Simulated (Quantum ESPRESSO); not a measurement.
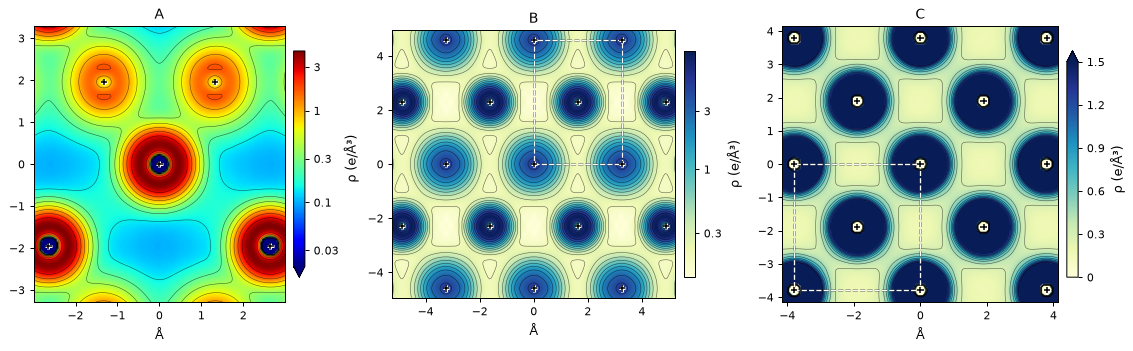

The valence electron density of 3 systems, each on a plane through atoms (crosses mark nuclei in the plane).

These are results of Quantum ESPRESSO 7.5, Kohn-Sham DFT of a periodic cell, PBEsol, GBRV 1.5 PBEsol, not measurements.

System 1: ZrC, the (110) plane of the conventional cell. Space group P6₃/mmc; a cell that goes back to a database of computed crystals (as listed there, or changed since), not necessarily the ambient phase; computed pressure about −8 GPa in this cell.

```
Zr C
1.0
     3.39148    0.00000    0.00000
    -1.69574    2.93710    0.00000
     0.00000    0.00000    5.29005
Zr C
2 2
Direct
  0.66667 0.33333 0.75000
  0.33333 0.66667 0.25000
  0.00000 0.00000 0.50000
  0.00000 0.00000 0.00000
```

System 2: Rh, the (010) plane of the conventional cell. Space group Fm-3m; computed pressure about −3 GPa in this cell.

```
CELL_PARAMETERS angstrom
3.79570 0.00000 0.00000
0.00000 3.79570 0.00000
0.00000 0.00000 3.79570
ATOMIC_POSITIONS crystal
Rh 0.00000 0.00000 0.00000
Rh 0.50000 0.50000 0.00000
Rh 0.50000 0.00000 0.50000
Rh 0.00000 0.50000 0.50000
```

System 3: TiAu, the (011̄) plane of the conventional cell. Space group Pm-3m; computed pressure about −5 GPa in this cell.

Q: Which map belongs to which system?

A: Panel A is system 1, ZrC: the plane holds Zr and C. Zr–C (2.36 Å): the density is about 0.43 e/Å³ at the midpoint. Panel B is system 3, TiAu: the plane holds Au and Ti. Ti–Au (2.82 Å): ρ is about 0.27 e/Å³ halfway, with its minimum of 0.24 e/Å³ about 1.2 Å from Ti. Panel C is system 2, Rh: the plane holds Rh. Rh–Rh (2.68 Å): ρ at the midpoint is about 0.37 e/Å³.

Time and hardware: 3 timed runs behind this (PBEsol single point) took 5.5 to 28 s of wall time each, on 2 MPI ranks of Arm Neoverse N1 or Arm Neoverse V2. The hosts were shared with other jobs.
